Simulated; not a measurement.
# A series of single points on SiC

System: SiC (4 atoms in the cell).
Method: DFT r2SCAN, scalar-relativistic, plane waves, PAW, no spin polarisation.

The 5 runs differ only in the geometry, by a shift of atoms along one path in a fixed cell. The shift s is measured from run 3: C3 moves along the Cartesian direction (0.71, 0.71, 0.00). The structure derives from an entry of the Crystallography Open Database.

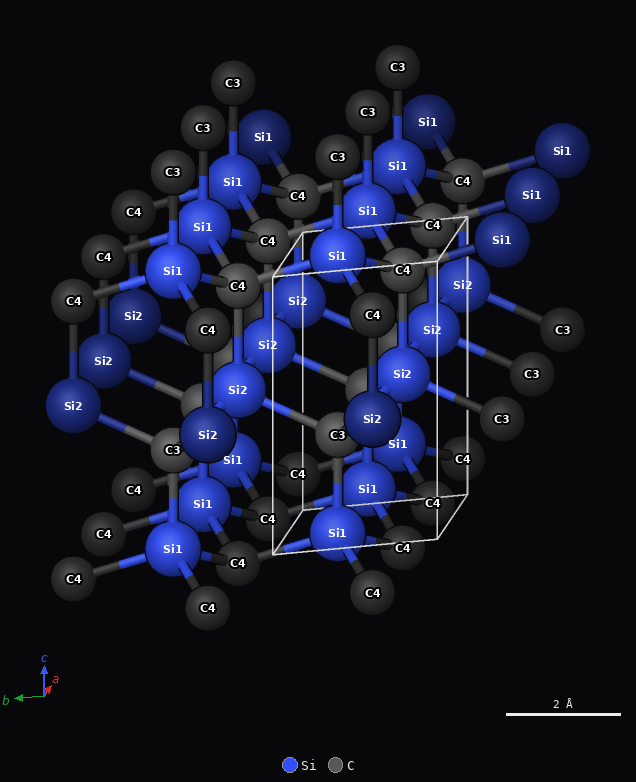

Figure 1. The structure of run 3 (ball-and-stick view of the cell of the calculation, repeated 3 × 2 × 1, seen at an oblique angle; neighbours outside the cell are drawn fainter; atoms are numbered from 1 in the order of the input). An atom can appear more than once, as a periodic image.

**Input of run 3**
```yaml
crystal:
  lattice:
    - [3.0751950076, 0.0, 0.0]
    - [-1.5375975038, 2.6631969982, 0.0]
    - [0.0, 0.0, 5.0481668526]
  atoms:
    - { symbol: Si, position: [0.3333333333, 0.6666666667, 0.0046028828] }
    - { symbol: Si, position: [0.6666666667, 0.3333333333, 0.5046028828] }
    - { symbol: C, position: [0.3333333333, 0.6666666667, 0.3605879463] }
    - { symbol: C, position: [0.6666666667, 0.3333333333, 0.8803971172] }
basis:
  ecutwfc: 500
kpoints:
  mp_grid: { grid: [12, 12, 6] }
hamiltonian:
  xc: r2scan
scf:
  occupations: { method: gaussian, width: 0.05 }
output:
  forces: true
  stress: true
  eigenvalues: true
```

Command:
```bash
dft run input.yaml --threads 2 --pin off --max-ram 5120MiB --backend cpu --events-out ev --progress --plain --runs-dir out
```

Run 2 differs from it as follows:
```diff
-    - { symbol: C, position: [0.3333333333, 0.6666666667, 0.3605879463] }
+    - { symbol: C, position: [0.2970639238, 0.6401156161, 0.3605879463] }
```

**Results, with one run withheld**

| run | shift s of C3 (Å) | free energy per atom, from the lowest run given (meV) | pressure (GPa) | gap on the mesh (eV) | force along the path (eV/Å) |
| --- | --- | --- | --- | --- | --- |
| 1 | −0.2000 | 90.94 | 3.27 | 1.92 | 3.935 |
| 2 | −0.1000 | ? | ? | ? | ? |
| 3 | 0.0000 | 0.00 | 0.83 | 2.25 | 0.000 |
| 4 | 0.1000 | 18.29 | 1.30 | 2.07 | −1.417 |
| 5 | 0.2000 | 68.85 | 2.59 | 1.82 | −2.595 |

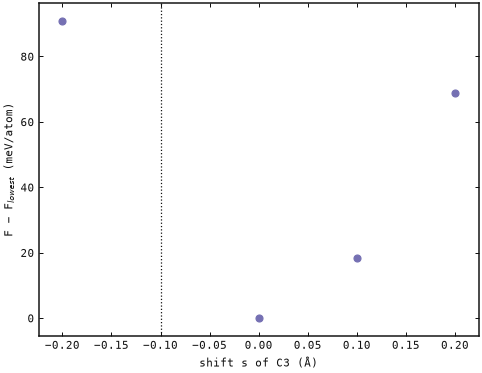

Figure 2. Free energy per atom of the runs given; the dotted line marks run 2.

Estimate the energy of run 2 from the others.

A quadratic polynomial in the coordinate, fitted to the 4 runs given, misses them by at most 2.23 meV per atom. With x = s − 0.0250, it reads F = 1.5908 + 45.691 x + 1962.5 x² (meV per atom). At run 2 it gives 26.54 meV per atom, and the run itself gives 21.01. The slope of the fit gives a force −dF/ds of 1.780 eV/Å along the path (summed over the atoms that move), and the printed forces give 1.745 eV/Å. The fit has its minimum at s = 0.0134 Å. The fit misses that run by 5.53 meV per atom. The gap on the mesh lies between 1.82 eV (run 5) and 2.25 eV (run 3); run 2 has 2.10 eV. These are gaps of this functional on this mesh, which can miss the band edges; they aren't the measured gap.

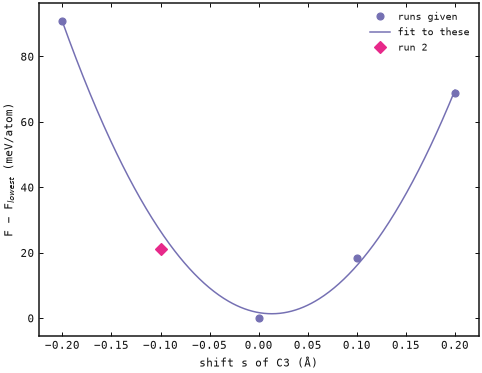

Figure 3. The fit and the withheld run.

**Output, shortened to warnings, some set-up lines, iterations and results (run 2)**
```
Basis set: ecut = 500 eV, 1099 PW (Γ), exchange–correlation on 96×96×160 points (64 copies of the dense FFT grid, shifted against one another)
Symmetry: 1 space group operations
k-points: 436 of 864 (time reversal used)
Initial density: superposition of atomic densities (neutral atoms: chi_scale 0, normalization atom), corrected by the library's trained network
[...]
SCF iter   1: F=—  HF=-1782.339608 eV  |F-HF|=—  |Δ(HF+E_count)|=         —  Δρ=5.96e-3  dr2=9.82e-3  dr2_τ=3.93e-1  ethr=1.77e-3  ⟨swp⟩=5.2  Hψ=34827  notcnv=0
SCF iter   2: F=—  HF=-1782.428759 eV  |F-HF|=—  |Δ(HF+E_count)|=   8.92e-2  Δρ=4.05e-3  dr2=3.63e-3  dr2_τ=6.96e-5  ethr=6.14e-5  ⟨swp⟩=2.0  Hψ=13957  notcnv=0
SCF iter   3: F=—  HF=-1782.428753 eV  |F-HF|=—  |Δ(HF+E_count)|=   5.42e-6  Δρ=1.08e-3  dr2=5.80e-4  dr2_τ=1.99e-5  ethr=2.27e-5  ⟨swp⟩=2.3  Hψ=9692  notcnv=0
SCF iter   4: F=—  HF=-1782.428756 eV  |F-HF|=—  |Δ(HF+E_count)|=   2.74e-6  Δρ=3.52e-4  dr2=1.10e-4  dr2_τ=6.21e-6  ethr=3.62e-6  ⟨swp⟩=2.3  Hψ=8193  notcnv=0
SCF iter   5: F=—  HF=-1782.428730 eV  |F-HF|=—  |Δ(HF+E_count)|=   2.59e-5  Δρ=8.38e-5  dr2=1.44e-6  dr2_τ=2.05e-7  ethr=6.87e-7  ⟨swp⟩=2.1  Hψ=7166  notcnv=0
SCF iter   6: F=—  HF=-1782.428731 eV  |F-HF|=—  |Δ(HF+E_count)|=   3.89e-7  Δρ=4.49e-5  dr2=7.11e-7  dr2_τ=2.16e-8  ethr=9.01e-9  ⟨swp⟩=2.0  Hψ=8685  notcnv=0
SCF iter   7: F=-1782.428731 eV  HF=-1782.428731 eV  |F-HF|=3.78e-9  |Δ(HF+E_count)|=   1.08e-7  Δρ=1.28e-5  dr2=4.90e-8  dr2_τ=7.76e-10  ethr=6.25e-10  ⟨swp⟩=3.1  Hψ=21821  …
SCF 1 converged in 7 iterations: F = -1782.428731 eV  dr2 = 4.90e-8
SCF converged after 7 iterations
Free energy (F): -1782.428731 eV
Harris-Foulkes:  -1782.428731 eV  (|F-HF|=3.78e-9)
Internal energy: -1782.428731 eV  (E = F + TS)
E sigma→0 (E₀):  -1782.428731 eV
Fermi energy:    10.870150 eV
--- Per-component energies (eV) ---
  E_band       = 51.187417
  E_kinetic    = 272.430477
  E_local      = -210.104612  (includes V_loc(G=0)·N_el)
  E_nonlocal   = 100.916998
  E_hartree    = 66.258124
  E_xc         = -202.821537
  E_vxc        = -237.435042  (∫ρ·V_xc dr)
  E_paw        = -1240.591807  (= ΣΔE_a)
  E_vpaw       = -18.290995  (= ΣTr[D̂ρ^β])
  E_aug_tail   = 0.000017  (compensation charges beyond the density's cutoff)
  E_vtau       = 11.152324  (kinetic-family band-sum trace: ∫τ·v_τ [+ j·A + Jᵃ·Aᵃ] dr)
  E_ewald      = -568.313978
  E_core_change = -0.202413  (= ΣΔE_core)
  E_smearing   = -0.000000  (= −TS)
  E_closure    = -0.000000  (closes the sum)
  Σ components = -1782.428731   (vs F -1782.428731, Δ=0.00e0)
--- Forces (eV/Å), atoms counted from 1 ---
  atom   1  Si    -0.12789252    -0.12548409    -1.19897136
  atom   2  Si    -1.21847433    -0.99441683    -0.83427878
  atom   3  C      1.34944191     1.11791845     2.68819559
  atom   4  C     -0.00308116     0.00197928    -0.65496018
  max |Σ_I F_I| component: 1.47e-5 eV/Å
--- Stress (GPa, compression-positive) ---
        1.094959       2.061016      -2.140432
        2.061018      -2.456819      -1.636719
       -2.140429      -1.636724       5.526431
  P = ⅓ Tr σ = 1.3882 GPa (13.882 kbar)
```

Cost: 5 timed runs behind this (r2SCAN single point; inputs of 4 atoms) needed 5.3 to 23 s of wall time each (median 20 s), on 2 threads of virtual AMD Turin (Zen 5). The hosts were shared, so the times are rough. The program was a development build.
